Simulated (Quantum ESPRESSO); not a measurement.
# Band-structure run, with input and output: InSe (part 3 of 3)

Continued. System: InSe (R3m, 4 atoms in the cell). Method: Kohn-Sham DFT of a periodic cell, PBE, PseudoDojo 0.4.1 SR PBE standard, no spin polarisation (Quantum ESPRESSO 7.5); cutoff 1170.09 eV, 8×8×8 k-mesh, fermi-dirac of 0.05 eV. The structure derives from an entry of the Crystallography Open Database.

The program's output, continued:
```
          k =-0.0000 1.5787 0.0432 ( 10624 PWs)   bands (ev):

   -39.9034 -39.9032 -39.8948 -39.8946 -39.8560 -39.8560 -39.8494 -39.8494
   -39.8393 -39.8334  -7.3064  -7.2135  -7.1194  -7.0035  -6.9327  -6.8623
    -6.8489  -6.8108  -6.7569  -6.6152  -4.8206  -4.6987   1.4111   2.4188
     4.2603   4.9032   5.3486   5.6303   6.2123   9.3801   9.7123  11.2933
    11.7446  12.2960  14.2953  14.3933  14.8013  15.7020  16.5556

          k =-0.0000 1.2630 0.0864 ( 10642 PWs)   bands (ev):

   -39.9034 -39.9031 -39.8948 -39.8946 -39.8561 -39.8560 -39.8495 -39.8494
   -39.8393 -39.8333  -7.3383  -7.2430  -7.1175  -7.0045  -6.9367  -6.8525
    -6.8370  -6.8147  -6.7563  -6.6030  -4.6257  -4.5083   1.2451   1.9324
     4.2668   5.2032   5.2267   5.5247   5.9800   9.1253   9.3016  11.0865
    11.5237  12.2169  14.2733  14.4624  14.9246  15.9107  16.9567

          k =-0.2734-0.1579 0.3456 ( 10623 PWs)   bands (ev):

   -39.9034 -39.9034 -39.8949 -39.8948 -39.8560 -39.8560 -39.8494 -39.8494
   -39.8394 -39.8335  -7.1884  -7.0579  -7.0045  -7.0002  -6.9135  -6.9126
    -6.8998  -6.7866  -6.7544  -6.6977  -5.6710  -5.4650   1.6686   3.5162
     5.4331   5.6675   6.0648   6.3551   7.2972   9.1361  10.4368  11.3915
    12.1506  12.6963  13.4352  13.5190  15.2587  15.7482  16.1826

          k =-0.2734 2.0524 0.0432 ( 10611 PWs)   bands (ev):

   -39.9034 -39.9033 -39.8948 -39.8947 -39.8560 -39.8560 -39.8494 -39.8494
   -39.8394 -39.8334  -7.2115  -7.1075  -7.0922  -7.0043  -6.9174  -6.8969
    -6.8859  -6.7959  -6.7569  -6.6602  -5.3740  -5.2169   1.7475   3.3744
     4.6200   5.0770   5.6327   5.9142   7.1941   9.7299  10.6502  11.3333
    12.1243  12.2828  13.1233  14.4537  14.6158  15.5384  16.1867

          k =-0.2734 1.7366 0.0864 ( 10614 PWs)   bands (ev):

   -39.9034 -39.9032 -39.8948 -39.8947 -39.8560 -39.8560 -39.8494 -39.8494
   -39.8393 -39.8334  -7.2773  -7.1882  -7.1202  -7.0081  -6.9236  -6.8747
    -6.8643  -6.8033  -6.7601  -6.6252  -4.9425  -4.8363   1.5949   2.7868
     4.3850   4.7172   5.1298   5.3473   6.6260  10.0370  10.0652  11.6727
    11.8683  12.1654  13.3773  14.3976  14.7269  15.8338  16.0482

          k =-0.2734 1.4209 0.1296 ( 10639 PWs)   bands (ev):

   -39.9034 -39.9032 -39.8948 -39.8946 -39.8560 -39.8560 -39.8494 -39.8494
   -39.8393 -39.8333  -7.3282  -7.2407  -7.1173  -7.0121  -6.9281  -6.8596
    -6.8476  -6.8076  -6.7610  -6.6051  -4.6026  -4.5384   1.3244   2.1110
     4.3162   4.7926   5.0502   5.2407   6.0051   9.5861   9.7464  11.3832
    11.7300  11.9617  13.8270  14.7259  15.2455  15.7834  17.0515

          k = 1.6407 0.9472-0.2592 ( 10602 PWs)   bands (ev):

   -39.9034 -39.9033 -39.8948 -39.8947 -39.8560 -39.8560 -39.8494 -39.8494
   -39.8394 -39.8334  -7.2302  -7.1276  -7.1142  -7.0025  -6.9228  -6.8873
    -6.8760  -6.8010  -6.7563  -6.6485  -5.2406  -5.1200   1.7418   3.1874
     4.4121   4.8068   5.6410   6.0139   7.0740   9.5664  10.0792  11.7318
    11.8874  12.2309  14.1583  14.2568  14.7146  15.2050  15.9982

          k = 1.6407 0.6315-0.2160 ( 10621 PWs)   bands (ev):

   -39.9034 -39.9032 -39.8948 -39.8947 -39.8560 -39.8560 -39.8494 -39.8494
   -39.8393 -39.8334  -7.2762  -7.1894  -7.1200  -7.0082  -6.9236  -6.8747
    -6.8642  -6.8035  -6.7601  -6.6252  -4.9307  -4.8485   1.6092   2.7565
     4.4410   4.7046   5.0509   5.3821   6.6751   9.9192  10.1040  11.6567
    11.9215  12.1147  13.3669  14.3760  14.9065  15.6856  16.3453

          k = 1.6407 0.3157-0.1728 ( 10636 PWs)   bands (ev):

   -39.9033 -39.9032 -39.8948 -39.8946 -39.8560 -39.8560 -39.8494 -39.8494
   -39.8393 -39.8333  -7.3189  -7.2367  -7.1175  -7.0195  -6.9171  -6.8667
    -6.8606  -6.7992  -6.7675  -6.6072  -4.5910  -4.5569   1.4409   2.3001
     4.0942   4.5180   4.9851   5.0257   6.1189   9.5919  10.2199  11.4870
    12.3035  12.7150  13.0928  14.4315  14.7823  15.7458  16.5312

          k = 1.3672 0.7894-0.1728 ( 10624 PWs)   bands (ev):

   -39.9034 -39.9032 -39.8948 -39.8946 -39.8560 -39.8560 -39.8494 -39.8494
   -39.8393 -39.8334  -7.3038  -7.2165  -7.1190  -7.0036  -6.9327  -6.8622
    -6.8489  -6.8112  -6.7568  -6.6153  -4.7922  -4.7277   1.4303   2.3807
     4.4578   4.6731   5.3038   5.6836   6.2901   9.3920   9.6985  11.1602
    11.6814  12.1770  14.5241  14.6172  14.9342  15.7966  16.5318

          k = 0.0000 0.0000 0.3888 ( 10646 PWs)   bands (ev):

   -39.9034 -39.9034 -39.8949 -39.8949 -39.8560 -39.8560 -39.8494 -39.8494
   -39.8394 -39.8335  -7.1852  -7.0066  -7.0066  -6.9244  -6.9244  -6.9081
    -6.9081  -6.7594  -6.7534  -6.7534  -5.8207  -5.6380   1.6396   3.4367
     6.2794   6.2794   6.4994   6.4994   7.2681   8.4252   9.8028  11.9741
    11.9741  13.2422  13.2456  13.2456  15.6085  16.3744  16.4739

          k = 0.0000 2.2102 0.0864 ( 10616 PWs)   bands (ev):

   -39.9034 -39.9034 -39.8949 -39.8948 -39.8560 -39.8560 -39.8494 -39.8494
   -39.8394 -39.8335  -7.1882  -7.0567  -7.0044  -7.0019  -6.9135  -6.9126
    -6.8998  -6.7870  -6.7545  -6.6977  -5.6401  -5.4976   1.7246   3.4244
     5.4509   5.6136   6.0826   6.3354   7.4505   9.0552  10.4321  11.4272
    12.1045  12.5311  13.6218  13.6538  15.0533  16.1065  16.2118

          k = 0.0000 1.8945 0.1296 ( 10601 PWs)   bands (ev):

   -39.9034 -39.9033 -39.8948 -39.8947 -39.8560 -39.8560 -39.8494 -39.8494
   -39.8394 -39.8334  -7.2301  -7.1278  -7.1142  -7.0024  -6.9228  -6.8874
    -6.8760  -6.8010  -6.7564  -6.6485  -5.2333  -5.1276   1.7270   3.2520
     4.4410   4.7107   5.6638   5.9867   7.0279   9.6767  10.1386  11.6001
    11.9070  12.2586  14.2445  14.2529  14.6520  15.3962  15.9285

          k = 1.9141 1.1051-0.2160 ( 10618 PWs)   bands (ev):

   -39.9034 -39.9034 -39.8949 -39.8948 -39.8560 -39.8560 -39.8494 -39.8494
   -39.8394 -39.8335  -7.1881  -7.0562  -7.0045  -7.0024  -6.9135  -6.9126
    -6.8998  -6.7872  -6.7544  -6.6977  -5.6284  -5.5098   1.7443   3.3875
     5.4565   5.6104   6.0651   6.3552   7.5189   8.9755  10.4309  11.4167
    12.1156  12.6311  13.5846  13.6083  15.2824  15.7593  16.2275

          k = 1.9141 0.7894-0.1728 ( 10622 PWs)   bands (ev):

   -39.9034 -39.9033 -39.8948 -39.8947 -39.8560 -39.8560 -39.8494 -39.8494
   -39.8394 -39.8334  -7.2106  -7.1057  -7.0951  -7.0043  -6.9174  -6.8969
    -6.8859  -6.7962  -6.7569  -6.6602  -5.3469  -5.2453   1.7695   3.3703
     4.6611   4.9644   5.6215   5.9262   7.2549   9.7231  10.6434  11.3807
    12.1509  12.2212  13.1417  14.4727  14.6932  15.5363  16.1356

          k =-0.0000 0.0000-0.5184 ( 10620 PWs)   bands (ev):

   -39.9034 -39.9034 -39.8949 -39.8949 -39.8560 -39.8560 -39.8494 -39.8494
   -39.8394 -39.8335  -7.1852  -7.0066  -7.0066  -6.9244  -6.9244  -6.9081
    -6.9081  -6.7604  -6.7534  -6.7534  -5.7868  -5.6731   1.7040   3.3130
     6.2723   6.2723   6.5074   6.5074   7.6442   8.0762   9.8043  11.9629
    11.9629  13.2629  13.2629  13.3164  15.6832  16.4149  16.4501

     the Fermi energy is     7.8726 ev

!    total energy              =    -750.90072073 Ry
     estimated scf accuracy    <          4.6E-11 Ry
     smearing contrib. (-TS)   =      -0.00000284 Ry
     internal energy E=F+TS    =    -750.90071789 Ry

     The total energy is F=E-TS. E is the sum of the following terms:
     one-electron contribution =    -407.81413037 Ry
     hartree contribution      =     228.24244477 Ry
     xc contribution           =    -177.06732381 Ry
     ewald contribution        =    -394.26170848 Ry

     convergence has been achieved in  11 iterations

     Forces acting on atoms (cartesian axes, Ry/au):

     atom    1 type  1   force =    -0.00000000   -0.00000000    0.01446903
     atom    2 type  1   force =    -0.00000000   -0.00000000   -0.01387298
     atom    3 type  2   force =    -0.00000000   -0.00000000   -0.01042466
     atom    4 type  2   force =     0.00000000   -0.00000000    0.00982861

     Total force =     0.024639     Total SCF correction =     0.000026

     Computing stress (Cartesian axis) and pressure

          total   stress  (Ry/bohr**3)                   (kbar)     P=       28.23
   0.00022090  -0.00000000  -0.00000000           32.49       -0.00       -0.00
   0.00000000   0.00022090  -0.00000000            0.00       32.49       -0.00
   0.00000000  -0.00000000   0.00013401            0.00       -0.00       19.71

=------------------------------------------------------------------------------=
   JOB DONE.
=------------------------------------------------------------------------------=
```

File pp_potential.out:
```
This program is part of the open-source Quantum ESPRESSO suite
     for quantum simulation of materials; please cite
         "P. Giannozzi et al., J. Phys.:Condens. Matter 21 395502 (2009);
         "P. Giannozzi et al., J. Phys.:Condens. Matter 29 465901 (2017);
         "P. Giannozzi et al., J. Chem. Phys. 152 154105 (2020);
          URL
     in publications or presentations arising from this work. More details at

     ./tmp/pwscf.save/

     IMPORTANT: XC functional enforced from input :
     Exchange-correlation= PBE
                           (   1   4   3   4   0   0   0)
     Any further DFT definition will be discarded
     Please, verify this is what you really want

     G-vector sticks info
     --------------------
     sticks:   dense  smooth     PW     G-vecs:    dense   smooth      PW
     Sum        3337    3337    991                85055    85055   13749

     Using Slab Decomposition

     Calling punch_plot, plot_num =  11
     Writing data to file  potential.dat
     Reading data from file  potential.dat

     Writing data to be plotted to file potential.cube
     Plot Type: 3D                     Output format: Gaussian cube

=------------------------------------------------------------------------------=
   JOB DONE.
=------------------------------------------------------------------------------=
```

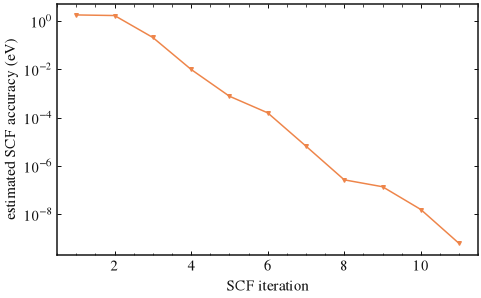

Fig. 1: Convergence of the self-consistent field: estimated SCF accuracy against the iteration. The field takes 11 iterations in all.

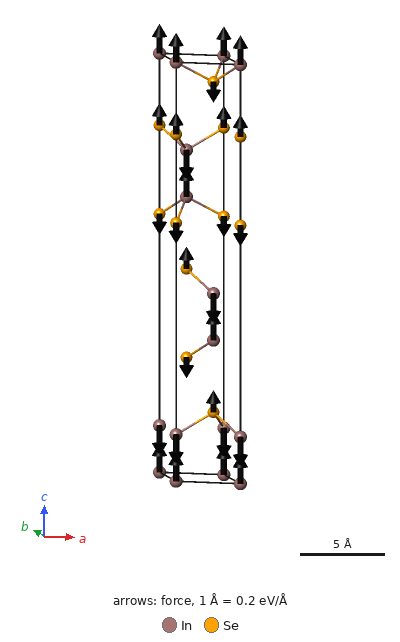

Fig. 2: Forces on the atoms as black arrows (ball-and-stick view of the cell 3 times as large as that of the calculation, set on its symmetry axes, seen slightly off an axis). The largest act on In1 (0.37 eV/Å); In2 (0.36 eV/Å); Se3 (0.27 eV/Å); Se4 (0.25 eV/Å). Atoms are counted from 1 in the order of the input and aren't labelled in the picture. The geometry is not a stationary point of this energy.

This output came from the following input.

Input:
```
&CONTROL
  calculation = 'scf'
  prefix = 'pwscf'
  outdir = './tmp'
  pseudo_dir = './pseudo'
  tprnfor = .true.
  tstress = .true.
  disk_io = 'low'
/
&SYSTEM
  ibrav = 0
  A = 8.75025333
  nat = 4
  ntyp = 2
  ecutwfc = 86
  nbnd = 39
  occupations = 'smearing'
  smearing = 'fd'
  degauss = 0.00367493
/
&ELECTRONS
  conv_thr = 8d-10
  electron_maxstep = 120
  mixing_beta = 0.5
/
ATOMIC_SPECIES
In   114.8180 In.upf
Se    78.9710 Se.upf
CELL_PARAMETERS alat
   0.2285648112    0.1319619553    0.9645435031
  -0.2285648112    0.1319619553    0.9645435031
   0.0000000000   -0.2639239105    0.9645435031
ATOMIC_POSITIONS alat
In     0.0000000000    0.0000000000    2.5712800706
In     0.0000000000    0.0000000000    0.0000000000
Se     0.0000000000    0.0000000000    0.4974150846
Se     0.0000000000    0.0000000000    1.1097073003
K_POINTS automatic
8 8 8 0 0 0
```

File pp_density.in:
```
&INPUTPP
  prefix = 'pwscf'
  outdir = './tmp'
  filplot = 'density.dat'
  plot_num = 0
/
&PLOT
  nfile = 1
  filepp(1) = 'density.dat'
  iflag = 3
  output_format = 6
  fileout = 'density.cube'
/
```

File pp_potential.in:
```
&INPUTPP
  prefix = 'pwscf'
  outdir = './tmp'
  filplot = 'potential.dat'
  plot_num = 11
/
&PLOT
  nfile = 1
  filepp(1) = 'potential.dat'
  iflag = 3
  output_format = 6
  fileout = 'potential.cube'
/
```

File pp_elf.in:
```
&INPUTPP
  prefix = 'pwscf'
  outdir = './tmp'
  filplot = 'elf.dat'
  plot_num = 8
/
&PLOT
  nfile = 1
  filepp(1) = 'elf.dat'
  iflag = 3
  output_format = 6
  fileout = 'elf.cube'
/
```

File bands.in:
```
&CONTROL
  calculation = 'bands'
  prefix = 'pwscf'
  outdir = './tmp'
  pseudo_dir = './pseudo'
  disk_io = 'low'
  verbosity = 'high'
/
&SYSTEM
  ibrav = 0
  A = 8.75025333
  nat = 4
  ntyp = 2
  ecutwfc = 86
  nbnd = 39
  occupations = 'smearing'
  smearing = 'fd'
  degauss = 0.00367493
/
&ELECTRONS
  conv_thr = 1d-08
  electron_maxstep = 120
  mixing_beta = 0.5
  diago_full_acc = .true.
/
ATOMIC_SPECIES
In   114.8180 In.upf
Se    78.9710 Se.upf
CELL_PARAMETERS alat
   0.2285648112    0.1319619553    0.9645435031
  -0.2285648112    0.1319619553    0.9645435031
   0.0000000000   -0.2639239105    0.9645435031
ATOMIC_POSITIONS alat
In     0.0000000000    0.0000000000    2.5712800706
In     0.0000000000    0.0000000000    0.0000000000
Se     0.0000000000    0.0000000000    0.4974150846
Se     0.0000000000    0.0000000000    1.1097073003
K_POINTS crystal
60
 0.0000000000  0.0000000000  0.0000000000 1
 0.0555555556  0.0000000000  0.0000000000 1
 0.1111111111  0.0000000000  0.0000000000 1
 0.1666666667  0.0000000000  0.0000000000 1
 0.2222222222  0.0000000000  0.0000000000 1
 0.2777777778  0.0000000000  0.0000000000 1
 0.3333333333  0.0000000000  0.0000000000 1
 0.3888888889  0.0000000000  0.0000000000 1
 0.4444444444  0.0000000000  0.0000000000 1
 0.5000000000  0.0000000000  0.0000000000 1
 0.5000000000  0.0358290345 -0.0358290345 1
 0.5000000000  0.0716580690 -0.0716580690 1
 0.5000000000  0.1074871035 -0.1074871035 1
 0.5000000000  0.1433161380 -0.1433161380 1
 0.5000000000  0.1791451724 -0.1791451724 1
 0.8208548276  0.5000000000  0.1791451724 1
 0.7887693448  0.5000000000  0.2112306552 1
 0.7566838620  0.5000000000  0.2433161380 1
 0.7245983793  0.5000000000  0.2754016207 1
 0.6925128965  0.5000000000  0.3074871035 1
 0.6604274138  0.5000000000  0.3395725862 1
 0.6283419310  0.5000000000  0.3716580690 1
 0.5962564483  0.5000000000  0.4037435517 1
 0.5641709655  0.5000000000  0.4358290345 1
 0.5320854828  0.5000000000  0.4679145172 1
 0.5000000000  0.5000000000  0.5000000000 1
 0.3333333333  0.3333333333  0.3333333333 1
 0.1666666667  0.1666666667  0.1666666667 1
 0.0000000000  0.0000000000  0.0000000000 1
 0.0308702351  0.0000000000 -0.0308702351 1
 0.0617404702  0.0000000000 -0.0617404702 1
 0.0926107053  0.0000000000 -0.0926107053 1
 0.1234809404  0.0000000000 -0.1234809404 1
 0.1543511756  0.0000000000 -0.1543511756 1
 0.1852214107  0.0000000000 -0.1852214107 1
 0.2160916458  0.0000000000 -0.2160916458 1
 0.2469618809  0.0000000000 -0.2469618809 1
 0.2778321160  0.0000000000 -0.2778321160 1
 0.3087023511  0.0000000000 -0.3087023511 1
 0.3395725862  0.0000000000 -0.3395725862 1
 0.6604274138  0.3395725862  0.0000000000 1
 0.6283419310  0.3716580690  0.0000000000 1
 0.5962564483  0.4037435517  0.0000000000 1
 0.5641709655  0.4358290345  0.0000000000 1
 0.5320854828  0.4679145172  0.0000000000 1
 0.5000000000  0.5000000000  0.0000000000 1
 0.6604274138  0.6604274138  0.1791451724 1
 0.6443846724  0.6443846724  0.2112306552 1
 0.6283419310  0.6283419310  0.2433161380 1
 0.6122991896  0.6122991896  0.2754016207 1
 0.5962564483  0.5962564483  0.3074871035 1
 0.5802137069  0.5802137069  0.3395725862 1
 0.5641709655  0.5641709655  0.3716580690 1
 0.5481282241  0.5481282241  0.4037435517 1
 0.5320854828  0.5320854828  0.4358290345 1
 0.5160427414  0.5160427414  0.4679145172 1
 0.5000000000  0.5000000000  0.5000000000 1
 0.5000000000  0.0000000000  0.0000000000 1
 0.6604274138  0.1697862931  0.1697862931 1
 0.8208548276  0.3395725862  0.3395725862 1
```

Launch command:
```bash
OMP_NUM_THREADS=1 pw.x -in pw.in > pw.out
OMP_NUM_THREADS=1 pp.x -in pp_density.in > pp_density.out
OMP_NUM_THREADS=1 pp.x -in pp_potential.in > pp_potential.out
OMP_NUM_THREADS=1 pp.x -in pp_elf.in > pp_elf.out
OMP_NUM_THREADS=1 pw.x -in bands.in > bands.out
```

Key numbers:

```json
{"quantity": "outcome", "value": "converged"}
{"quantity": "space group (tolerance 0.01 Å)", "value": "R3m (160)"}
{"quantity": "electrons treated", "value": "58"}
{"quantity": "free energy", "value": "−10216.5248 eV"}
{"quantity": "Fermi energy of the self-consistent step", "value": "7.873 eV"}
{"quantity": "gap on the k-point mesh", "value": "0.43 eV"}
{"quantity": "gap on the band path", "value": "0.43 eV"}
{"quantity": "pressure", "value": "2.82 GPa"}
{"quantity": "largest force (length of the vector)", "value": "0.372 eV/Å"}
{"quantity": "hardware", "value": "1 thread of Intel Xeon (Sapphire Rapids), 16 GiB of memory available, shared host"}
{"quantity": "wall time", "value": "34 min"}
{"quantity": "peak memory", "value": "0.68 GiB"}
```

Notes:

Further notes kept with the run: eigenvalues not converged.
